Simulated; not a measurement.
VSi₃₁ (cell charge −1, with a compensating background) (cell with a defect)

Input

```
crystal:
  lattice:
    - [5.4338341026, 5.4338341026, -5.4338341026]
    - [-5.4338341026, -5.4338341026, -5.4338341026]
    - [-5.4338341026, 5.4338341026, 5.4338341026]
  atoms:
    - { symbol: V, position: [0.2496424941, 0.5002258702, 0.0005400903], spin: 4.0 }
    - { symbol: Si, position: [0.501268394, 0.2497154687, 0.000377524] }
    - { symbol: Si, position: [0.7496282724, 0.0001855211, 0.00048625] }
    - { symbol: Si, position: [0.7496660041, 0.5001076644, 0.5003757355] }
    - { symbol: Si, position: [-0.0007235543, 0.5000893426, 0.2520324063] }
    - { symbol: Si, position: [0.2496092589, 0.2495939522, 0.2520200549] }
    - { symbol: Si, position: [0.4999272059, 0.0021027411, 0.2507200532] }
    - { symbol: Si, position: [0.7515765324, 0.750310388, 0.2506508251] }
    - { symbol: Si, position: [-0.0008721876, 0.751758469, 0.000371856] }
    - { symbol: Si, position: [0.5012657767, 0.5000264241, 0.7498714044] }
    - { symbol: Si, position: [0.7475215502, 0.2483454902, 0.7486187727] }
    - { symbol: Si, position: [-0.0021063911, 0.2483648896, 0.4983607361] }
    - { symbol: Si, position: [0.249590127, 8.60675e-05, 0.5004296304] }
    - { symbol: Si, position: [0.5000216635, 0.7504999489, 0.5025269037] }
    - { symbol: Si, position: [-0.0020889263, -0.0020190973, 0.7486411436] }
    - { symbol: Si, position: [0.2495662429, 0.7516803132, 0.7499465816] }
    - { symbol: Si, position: [0.2495023014, 0.7554353647, 0.0003395996] }
    - { symbol: Si, position: [0.5047926445, 0.5000036428, 0.0002268005] }
    - { symbol: Si, position: [0.7503407036, 0.2493499976, 0.000352537] }
    - { symbol: Si, position: [0.7488376807, 0.7485332263, 0.4995903238] }
    - { symbol: Si, position: [0.0011450541, 0.7508796015, 0.2512027968] }
    - { symbol: Si, position: [0.2496921698, 0.5000598075, 0.255826313] }
    - { symbol: Si, position: [0.5004529928, 0.2516268415, 0.2511900147] }
    - { symbol: Si, position: [0.7488327933, -0.0007313886, 0.2488947266] }
    - { symbol: Si, position: [-0.0012512975, 0.0008106363, 0.0003145845] }
    - { symbol: Si, position: [0.5004474763, 0.7509142318, 0.7520032758] }
    - { symbol: Si, position: [0.7503509166, 0.5000386437, 0.7495377415] }
    - { symbol: Si, position: [-0.0011865851, 0.5000165965, 0.501043988] }
    - { symbol: Si, position: [0.2495374639, 0.2492400929, 0.5010660319] }
    - { symbol: Si, position: [0.4980119264, -0.0006960412, 0.4995923451] }
    - { symbol: Si, position: [-0.0056097047, 0.2448354749, 0.7451895212] }
    - { symbol: Si, position: [0.2496192159, 0.0007823635, 0.7496273709] }
  host:
    lattice:
      - [0.0, 2.7169170513, 2.7169170513]
      - [2.7169170513, 0.0, 2.7169170513]
      - [2.7169170513, 2.7169170513, 0.0]
    atoms:
      - { symbol: Si, position: [0.25, 0.25, 0.25] }
      - { symbol: Si, position: [0.0, 0.0, 0.0] }
total_charge: -1
basis:
  ecutwfc: 420
  xc_grid: 2
kpoints:
  mp_grid: { grid: [3, 3, 3], shift: [0.0, 0.0, 0.0] }
hamiltonian:
  xc: pbesol
scf:
  occupations: { method: gaussian, width: 0.02 }
output:
  forces: true
  stress: false
  eigenvalues: true
  populations: true
  charged_corrections:
    defect_position: [0.25, 0.5, 0.0]
    epsilon: [[13.2922, 0.0, 0.0], [0.0, 13.2922, 0.0], [0.0, 0.0, 13.2922]]
  write_density: true
  write_potential: true
  elf: true
  volumetric_format: npy
magnetization:
  spin_polarized: true
relax:
  adjacent_minimum: "off"
  f_tol: 0.025
  max_steps: 45
```

Command:

```sh
dft run input.yaml --threads 4 --pin off --max-ram 10240MiB --backend cpu --events-out ev --progress --plain --runs-dir out
```

Spin-polarised.

The calculation used DFT PBEsol, scalar-relativistic, plane waves, PAW.

The density is the valence pseudo-density of a PAW calculation; it isn't the true density close to the nuclei.

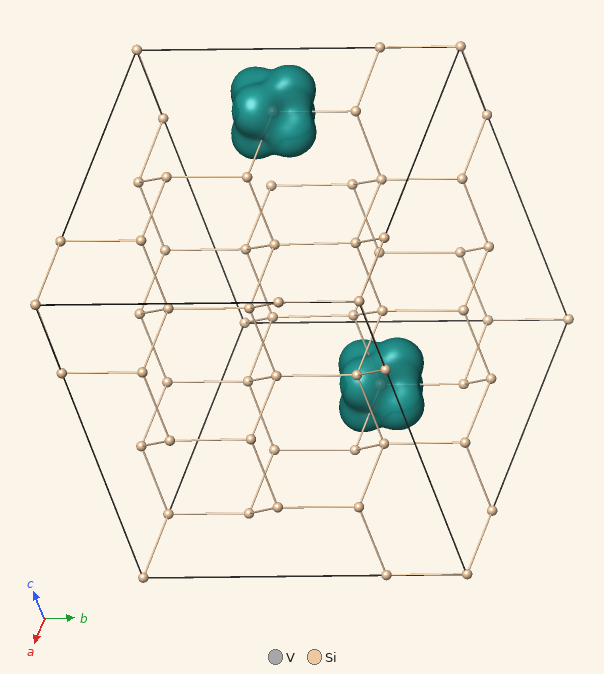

Figure 1. Isosurface of the spin density at +0.03 e/Å³ (teal), seen at an oblique angle. Sticks mark near contacts.

### Which atoms carry the moments, and with what signs?

The largest spin moments sit on V: +1.5 μB in one cell of 32 atoms: a single local moment. The cell of the calculation (32 atoms) carries 2.0 μB of net spin moment.

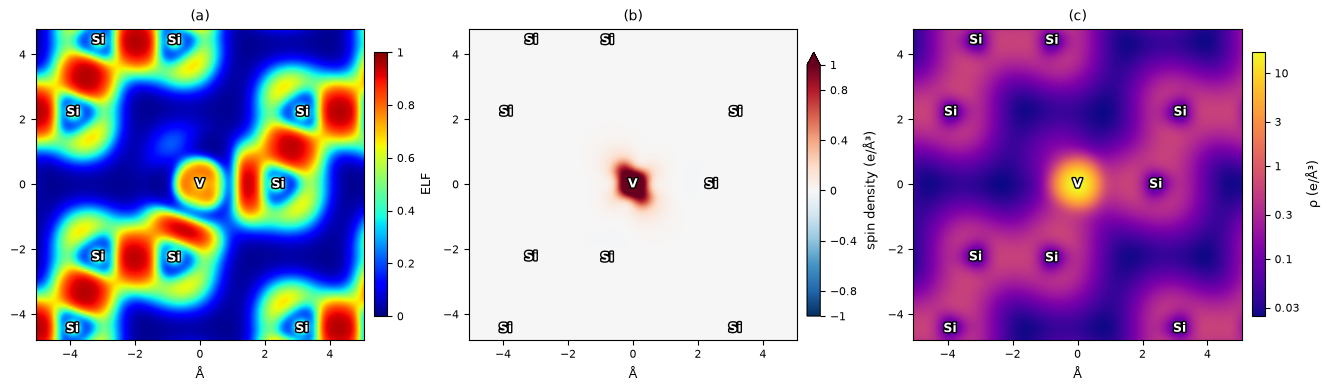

Figure 2. (a) ELF; (b) spin density (up minus down); (c) valence electron density on the (11̄0) plane of the calculation cell.

### Describe what can be read from this map.

Atoms in the plane: V and Si.
Si–Si (2.34 Å): the density is about 0.57 e/Å³ at the midpoint; the ELF peaks at about 0.95 between the atoms, as expected for a shared electron pair.
V–Si (2.40 Å): the density is about 0.52 e/Å³ at the midpoint; the ELF peaks at about 0.95 between the atoms.
Between the atoms the lowest density in this plane is 0.02 e/Å³.
The features right at V lie inside the PAW spheres, where the map follows smoothed inner orbitals and isn't to be read closely.

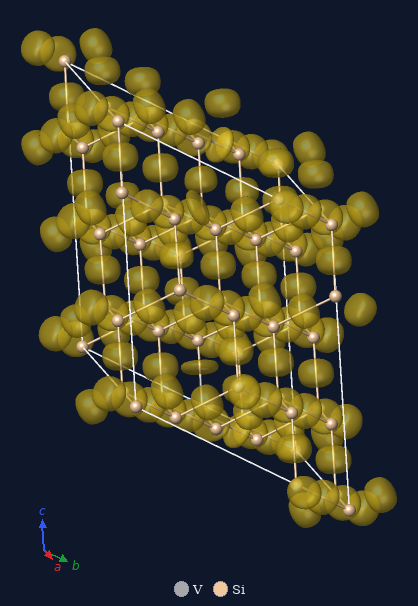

Figure 3. Isosurface of the electron localisation function at 0.85 (yellow), seen slightly off an axis. Only the valence region is drawn (cores and ρ < 0.01 e/Å³ removed). Sticks mark near contacts.

### What do the ELF domains correspond to?

At this value the surface marks out 60 regions between bonded Si–Si atoms (shared pairs) and four lobes of the valence shell of Si pointing towards V (polar bonds), counted in one cell of 32 atoms. Regions shared between cells count once.

### Metal or insulator at this level of theory?

It is gapped, with a Kohn–Sham gap of 0.30 eV on the k-point mesh, an upper bound to the gap of this method.

Time and hardware: the PBEsol relaxation behind this (32 atoms in its input) needed 92 s (wall time) on 4 threads of virtual AMD Turin (Zen 5), with a peak memory of 2.6 GiB. The machine was shared, so the time is rough. The program was a development build.
